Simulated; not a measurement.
## Al2Ru: optical-spectrum calculation

The run: optical-spectrum calculation of Al2Ru (Fddd, 6 atoms in the cell). Method and program: DFT PBEsol, scalar-relativistic, plane waves, PAW, no spin polarisation.

The structure derives from a Materials Project entry. It belongs to a series of runs on one base structure; here: independent-particle dielectric function.

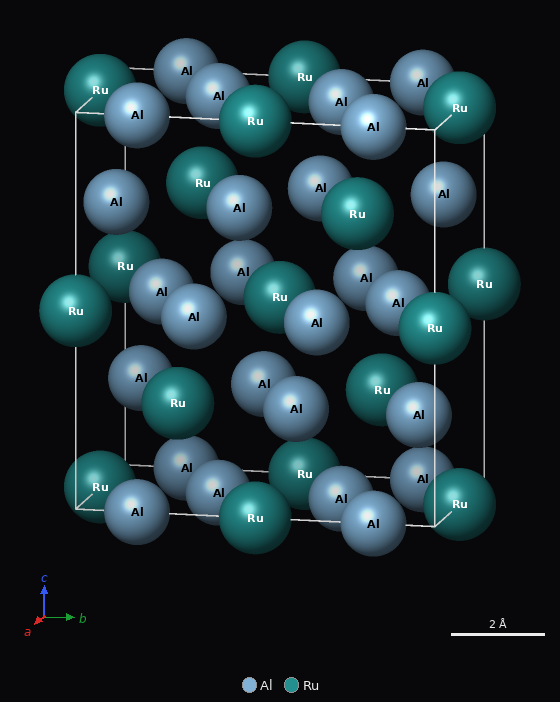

*The input geometry (spheres-only view of the cell 4 times as large as that of the calculation, set on its symmetry axes, seen slightly off an axis).*

Key numbers

```json
{"quantity": "outcome", "value": "converged"}
{"quantity": "space group (tolerance 0.01 Å)", "value": "Fddd (70)"}
{"quantity": "electrons treated", "value": "44"}
{"quantity": "free energy", "value": "−13735.3203 eV"}
{"quantity": "Fermi energy", "value": "14.171 eV"}
{"quantity": "gap on the k-point mesh", "value": "0.08 eV"}
{"quantity": "hardware", "value": "2 threads of Arm Neoverse V2, 24 GiB of memory available, shared host"}
{"quantity": "wall time", "value": "6.8 min (CPU time 11 min)"}
{"quantity": "peak memory", "value": "5.5 GiB"}
```

Input
```yaml
crystal:
  lattice:
    - [0.0, 3.9878165635, 4.3849680812]
    - [2.3506283814, 0.0, 4.3849680812]
    - [2.3506283814, 3.9878165635, 0.0]
  atoms:
    - { symbol: Al, position: [0.0789308006, 0.4210691994, 0.0789308006] }
    - { symbol: Al, position: [0.4210691994, 0.0789308006, 0.4210691994] }
    - { symbol: Al, position: [0.1710691994, 0.8289308006, 0.1710691994] }
    - { symbol: Al, position: [0.8289308006, 0.1710691994, 0.8289308006] }
    - { symbol: Ru, position: [0.75, 0.75, 0.75] }
    - { symbol: Ru, position: [0.5, 0.5, 0.5] }
basis:
  ecutwfc: 420
kpoints:
  mp_grid: { grid: [10, 10, 10] }
hamiltonian:
  xc: pbesol
scf:
  occupations: { method: gaussian, width: 0.01 }
  n_extra_bands: 24
output:
  eigenvalues: true
  optics: { e_range: [0, 14], sigma: 0.1, nscf_kmesh: { grid: [16, 16, 16] } }
checkpoint:
  read: start.run
  write: ck
  compress: false
  write_wavefunctions: false
  write_every: 100000
```

Command:
```bash
dft run input.yaml --threads 2 --pin off --max-ram 7168MiB --backend cpu --events-out ev --progress --plain --runs-dir out
```

The program's output
```
Warning: checkpoint.read: basis.xc_grid differs: saved 2, current 1 (points along each axis for each point of the dense box; where the key is left out runs that use forces, runs that use the stress, dielectric runs by a finite field, finite-displacement phonons, runs of phonons.displacement_patterns under a GGA or a meta-GGA, phonons by method: dfpt, dielectric runs by the response, runs on support functions, runs on PAW files under a meta-GGA or a hybrid on one, runs at kind: all_electron or under a hybrid on a GGA, runs under a text's formulas of a gradient, and runs on PAW files that evaluate rPW86 or Becke's exchange or LYP's correlation can take a finer level, which can go by the root key accuracy; a number is taken as typed: the saved number, typed, holds this deck to the state's level, where the deck is accepted there); the SCF iterates at this deck's level from the saved density; a trajectory continued from that state goes on on another energy surface; basis.xc_grid: 2, typed and accepted, keeps it on the saved one
scf.n_extra_bands = 24 over 22 filled bands (N_el = 44.0): the run solves 46 bands
Engine: dft, aarch64-unknown-linux-gnu
Pseudopotentials: kind: paw
Pseudopotential: Al, paw, valence charge 3, recommended cutoff 420 eV (normal), Al.paw
Pseudopotential: Ru, paw, valence charge 16, recommended cutoff 420 eV (normal), Ru.paw
Functional definition: PBEsol
  exchange = pbesol_x
  correlation = pbesol_c
Crystal: 6 atoms, lattice volume = 82.208 Å³
Basis set: ecut = 420 eV, 1621 PW (Γ)
Bands: 46, of which v1, the nominal top of the filled ones, is band 22 counted from 1 (21 counted from 0)
Symmetry: 8 space group operations
Space group: Fddd (ITA 70), of the structure as read, at distance tolerance 4.3e-5 Å
k-points: 171 of 1000
Non-local potential: Al, projectors of the file, l = 0: 2, l = 1: 2, l = 2: 1
Non-local potential: Ru, projectors of the file, l = 0: 3, l = 1: 2, l = 2: 2, l = 3: 1
PAW form: soft (Blöchl's): semilocal exchange-correlation on the pseudo side does not see the compensation charge
PAW frozen core: Al, regenerated for the run's functional, and the local potential with it (the file was generated under x = pbe(κ = 0.804, μ = 0.2195149727645171), c = pbe(β = 0.06672455060314922))
PAW frozen core: Ru, regenerated for the run's functional, and the local potential with it (the file was generated under x = pbe(κ = 0.804, μ = 0.2195149727645171), c = pbe(β = 0.06672455060314922))
PAW one-centre angular grid: Al, 110 points (default); XC on 64 Gauss nodes
PAW one-centre angular grid: Ru, 590 points (default); XC on 64 Gauss nodes
Initial density: read from a saved state, or passed on in memory by an earlier SCF of this step, an earlier step, the calling program or the single point that the run made first
Initial wavefunctions: pseudopotential atomic-orbital guess
Functional: x = pbesol(κ = 0.804, μ = 0.12345679012345678), c = pbesol(β = 0.046)
iter 1 solved again at ethr=1.71e-6 eV; its pass at ethr=3.10e-3 eV (dr2=7.53e-4 eV) is discarded
SCF iter   1: F=—  HF=-13735.320265 eV  |F-HF|=—  |Δ(HF+E_count)|=         —  Δρ=1.03e-6  dr2=7.37e-10  ethr=1.71e-6  ⟨swp⟩=9.2  Hψ=60025  notcnv=0  defer=20
eigensolver tolerance schedule: the retry pair's looser diagonalisation over-reported the residual by 1021423.88 of it (diagonalisation noise at an unbounded share of the residual, at the tolerance the schedule requests for it); recorded, not acted on — ethr = c·dr2/N_el stays at c = 1.0e-1
preconditioner: auto → none  [insulator: Δε(μ)=0.084 eV  Ē_g=12.835 eV  σ=0.010 eV  W_gap=1.00  n_scr=16 (ndim 8)  ℏωp=21.7 eV  f_vac=0.000  D(μ)=0.00/eV (n_scr^D=0)  ε∞_Penn≈3.9]
SCF iter   2: F=—  HF=-13735.320265 eV  |F-HF|=—  |Δ(HF+E_count)|=   9.46e-7  Δρ=7.44e-7  dr2=6.63e-10  ethr=1.67e-12  ⟨swp⟩=3.3  Hψ=16004  notcnv=0  defer=17
SCF iter   3: F=—  HF=-13735.320265 eV  |F-HF|=—  |Δ(HF+E_count)|=  8.55e-11  Δρ=3.57e-7  dr2=1.39e-10  ethr=1.51e-12  ⟨swp⟩=1.0  Hψ=6720  notcnv=0  defer=17
iter 4 did not close the SCF: its close was put off for the readings that it lacked (scf_convergence_deferred on its scf_iter line)
SCF iter   4: F=-13735.320265 eV  HF=-13735.320265 eV  |F-HF|=7.28e-12  |Δ(HF+E_count)|=  1.82e-11  Δρ=8.16e-8  dr2=5.84e-12  ethr=1.00e-12  ⟨swp⟩=1.0  Hψ=6692  notcnv=0  defer=17
iter 5 did not close the SCF: its close was put off for the readings that it lacked (scf_convergence_deferred on its scf_iter line)
SCF iter   5: F=-13735.320265 eV  HF=-13735.320265 eV  |F-HF|=0.00e0  |Δ(HF+E_count)|=  3.64e-12  Δρ=1.46e-8  dr2=1.43e-13  ethr=1.00e-12  ⟨swp⟩=1.0  Hψ=6692  notcnv=0  defer=17
iter 6 did not close the SCF: its close was put off for the readings that it lacked (scf_convergence_deferred on its scf_iter line)
SCF iter   6: F=-13735.320265 eV  HF=-13735.320265 eV  |F-HF|=0.00e0  |Δ(HF+E_count)|=    0.00e0  Δρ=5.30e-9  dr2=1.10e-14  ethr=1.00e-12  ⟨swp⟩=1.0  Hψ=6692  notcnv=0  defer=17
iter 7 did not close the SCF: its close was put off for the readings that it lacked (scf_convergence_deferred on its scf_iter line)
SCF iter   7: F=-13735.320265 eV  HF=-13735.320265 eV  |F-HF|=7.28e-12  |Δ(HF+E_count)|=  3.64e-12  Δρ=1.25e-9  dr2=7.69e-16  ethr=1.00e-12  ⟨swp⟩=1.0  Hψ=6692  notcnv=0  defer=17
SCF iter   8: F=-13735.320265 eV  HF=-13735.320265 eV  |F-HF|=3.64e-12  |Δ(HF+E_count)|=  3.64e-12  Δρ=1.08e-9  dr2=3.98e-16  ethr=1.00e-12  ⟨swp⟩=3.2  Hψ=23008  notcnv=0
the search or the solves at the SCF's close seem to have found levels that the self-consistency loop had missed (the run counts 1). By its estimate they hold under 1e-12 electrons; where the run keeps them, the occupations were computed again with them
SCF 1 converged in 8 iterations: F = -13735.320265 eV  dr2 = 3.98e-16
  greatest PAW one-centre occupation: 0.999 electrons in one spin orbital (limit 2), on the Ru atom at site 5 (counted from 0), in its partial waves of l = 0
```

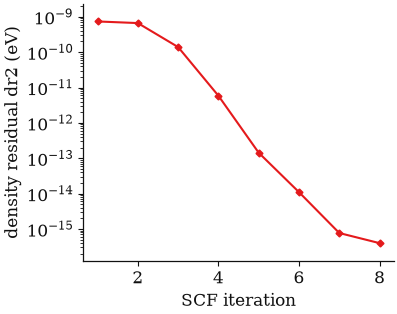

*Convergence of the self-consistent field: density residual dr2 against the SCF iteration.*

The residual falls at every step.

```
NSCF: frozen V_eff on 621 k-points
Optics k sum: 0 of 621 k-points
Optics k sum: 32 of 621 k-points
Optics k sum: 63 of 621 k-points
Optics k sum: 94 of 621 k-points
Optics k sum: 125 of 621 k-points
Optics k sum: 156 of 621 k-points
Optics k sum: 187 of 621 k-points
Optics k sum: 218 of 621 k-points
Optics k sum: 249 of 621 k-points
Optics k sum: 280 of 621 k-points
Optics k sum: 311 of 621 k-points
Optics k sum: 342 of 621 k-points
Optics k sum: 373 of 621 k-points
Optics k sum: 404 of 621 k-points
Optics k sum: 435 of 621 k-points
Optics k sum: 466 of 621 k-points
Optics k sum: 497 of 621 k-points
Optics k sum: 528 of 621 k-points
Optics k sum: 559 of 621 k-points
Optics k sum: 590 of 621 k-points
Optics k sum: 621 of 621 k-points
Optics k sum: 0 of 621 k-points
Optics k sum: 32 of 621 k-points
Optics k sum: 63 of 621 k-points
Optics k sum: 94 of 621 k-points
Optics k sum: 125 of 621 k-points
Optics k sum: 156 of 621 k-points
Optics k sum: 187 of 621 k-points
Optics k sum: 218 of 621 k-points
Optics k sum: 249 of 621 k-points
Optics k sum: 280 of 621 k-points
Optics k sum: 311 of 621 k-points
Optics k sum: 342 of 621 k-points
Optics k sum: 373 of 621 k-points
Optics k sum: 404 of 621 k-points
Optics k sum: 435 of 621 k-points
Optics k sum: 466 of 621 k-points
Optics k sum: 497 of 621 k-points
Optics k sum: 528 of 621 k-points
Optics k sum: 559 of 621 k-points
Optics k sum: 590 of 621 k-points
Optics k sum: 621 of 621 k-points
NSCF: frozen V_eff on 1 k-points
NSCF: frozen V_eff on 1 k-points
SCF converged after 8 iterations
Free energy (F): -13735.320265 eV
Harris-Foulkes:  -13735.320265 eV  (|F-HF|=3.64e-12)
Internal energy: -13735.320265 eV  (E = F + TS)
E sigma→0 (E₀):  -13735.320265 eV
Fermi energy:    14.171494 eV
--- Per-component energies (eV) ---
  E_band       = -288.736302
  E_kinetic    = 1133.842216
  E_local      = -4202.022268  (includes V_loc(G=0)·N_el)
  E_nonlocal   = 732.961126
  E_hartree    = 1554.866996
  E_xc         = -542.194699
  E_vxc        = -601.267522  (∫ρ·V_xc dr)
  E_paw        = -8620.113888  (= ΣΔE_a)
  E_vpaw       = -461.983444  (= ΣTr[D̂ρ^β])
  E_aug_tail   = -0.000400  (compensation charges beyond the density's cutoff)
  E_ewald      = -3793.242496
  E_core_change = 0.583148  (= ΣΔE_core)
  E_smearing   = -0.000000  (= −TS)
  E_closure    = -0.000000  (closes the sum)
  Σ components = -13735.320265   (vs F -13735.320265, Δ=0.00e0)
--- Band table (eV; the first three rows and the last of 171) ---
  k-point 0: bands = ["-58.3687", "-58.3558", "-28.5301", "-28.4459", "-28.4431", "-28.3936", "-28.3819", "-28.3773", "3.0664", "7.8844", "9.4533", "9.4989", "9.9854", "10.4643", "10.6591", "10.6867", "10.8383", "11.1716", "12.1163", "12.8804", "12.8998", "14.1301", "15.8126", "16.4206", "16.4887", "16.7259", "16.9098", "17.5599", "17.6741", "18.0630", "18.7863", "19.1731", "20.6134", "22.3667", "22.9519", "26.8097", "26.9309", "27.7426", "28.1333", "28.3263", "28.3623", "29.3264", "29.5820", "29.8025", "31.1810", "31.2960"]
  k-point 1: bands = ["-58.3684", "-58.3561", "-28.5291", "-28.4523", "-28.4378", "-28.3940", "-28.3820", "-28.3773", "3.1851", "7.8886", "9.0767", "9.5188", "9.7272", "10.6456", "10.6944", "10.8591", "11.0309", "11.2261", "12.0301", "12.8063", "12.9086", "13.6264", "15.7045", "15.8939", "16.4157", "16.6495", "16.9077", "17.8477", "18.3483", "18.6698", "19.2115", "19.2990", "20.5423", "22.6285", "23.1556", "26.0012", "26.6033", "27.0321", "27.5744", "28.0122", "28.2658", "29.2337", "29.8479", "30.2430", "30.9735", "30.9871"]
  k-point 2: bands = ["-58.3678", "-58.3567", "-28.5262", "-28.4604", "-28.4330", "-28.3947", "-28.3825", "-28.3769", "3.5357", "7.8523", "8.4697", "9.2688", "9.7231", "10.5520", "10.6504", "11.0380", "11.2158", "11.7184", "11.9640", "12.5513", "12.7678", "12.9833", "15.0241", "15.7590", "16.2776", "16.3838", "17.4110", "18.1256", "19.0321", "19.5819", "19.8794", "20.5174", "21.0285", "22.7540", "23.4110", "24.9616", "25.7417", "25.9061", "26.6416", "27.2481", "28.1599", "28.4811", "29.6771", "29.9895", "30.7695", "30.8922"]
  k-point 170: bands = ["-58.3622", "-58.3622", "-28.4881", "-28.4881", "-28.4281", "-28.4281", "-28.3715", "-28.3715", "5.0011", "5.0011", "8.9300", "8.9300", "10.3756", "10.3756", "10.6213", "10.6213", "11.7856", "11.7856", "12.5390", "12.5390", "12.7779", "12.7779", "16.3843", "16.3843", "16.6040", "16.6040", "17.7649", "17.7649", "18.8546", "18.8546", "20.4698", "20.4698", "21.3940", "21.3940", "23.3225", "23.3225", "23.6645", "23.6645", "29.0356", "29.0356", "29.3937", "29.3937", "30.3429", "30.3429", "31.3172", "31.3172"]
```

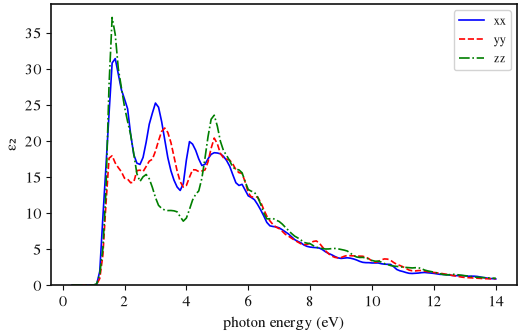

*Imaginary part of the dielectric function from interband transitions of independent particles.*

Its largest value, about 29 on average over the axes, is at 1.6 eV.
